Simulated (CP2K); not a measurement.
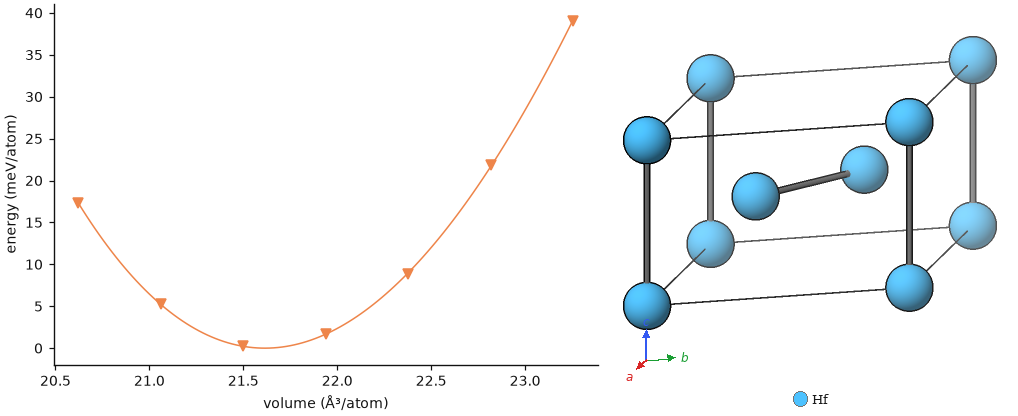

The plot gives the computed energy against volume for Hf, space group P6/mmm (No. 191). The conventional cell is drawn beside the plot.

Structure:
```cif
data_structure
_symmetry_space_group_name_H-M 'P 1'
_symmetry_Int_Tables_number 1
_cell_length_a 4.9623
_cell_length_b 4.9623
_cell_length_c 3.0862
_cell_angle_alpha 90.000
_cell_angle_beta 90.000
_cell_angle_gamma 120.000
_cell_volume 65.82
loop_
_atom_site_label
_atom_site_type_symbol
_atom_site_fract_x
_atom_site_fract_y
_atom_site_fract_z
_atom_site_occupancy
Hf1 Hf 0.00000 0.00000 0.00000 1
Hf2 Hf 0.33333 0.66667 0.50000 1
Hf3 Hf 0.66667 0.33333 0.50000 1
```

Calculation (CP2K 2026.2): DFT in Gaussian orbitals with a plane-wave density, no spin polarisation; energies at scaled volumes of the given cell, shape and fractions fixed, counted from the fit's minimum, third-order Birch-Murnaghan fit. Level: PBEsol.

- k mesh: 6×6×9
- occupations: Fermi–Dirac
- smearing width: 0.05 eV
- potentials: GTH PBE with UZH TZVP basis
- density cutoff: 6123 eV
- program settings: ngrids 5, basis sets Hf TZVP-MOLOPT-PBE-GTH-q12, cutoff ry 450 Ry, rel cutoff ry 60 Ry

From this curve and the settings, what does the calculation give for the pressure at the same points?

The pressure falls from 5.74 GPa at volume 20.62 Å³/atom to −7.26 GPa at 23.25 Å³/atom, and changes sign near 21.62 Å³/atom.

| volume (Å³/atom) | pressure (GPa) |
| --- | --- |
| 20.62 | 5.74 |
| 21.06 | 3.07 |
| 21.50 | 0.63 |
| 21.94 | −1.61 |
| 22.38 | −3.67 |
| 22.82 | −5.55 |
| 23.25 | −7.26 |

Limits of the calculation: the atomic fractions, and in a volume scan the shape, are frozen while scaling, which makes layered, chain and framework solids too stiff.

The PBEsol equation of state behind this (3 atoms in its input) took 7.7 min of wall time on one thread of Arm Neoverse V2. The host was shared, so the time is rough.
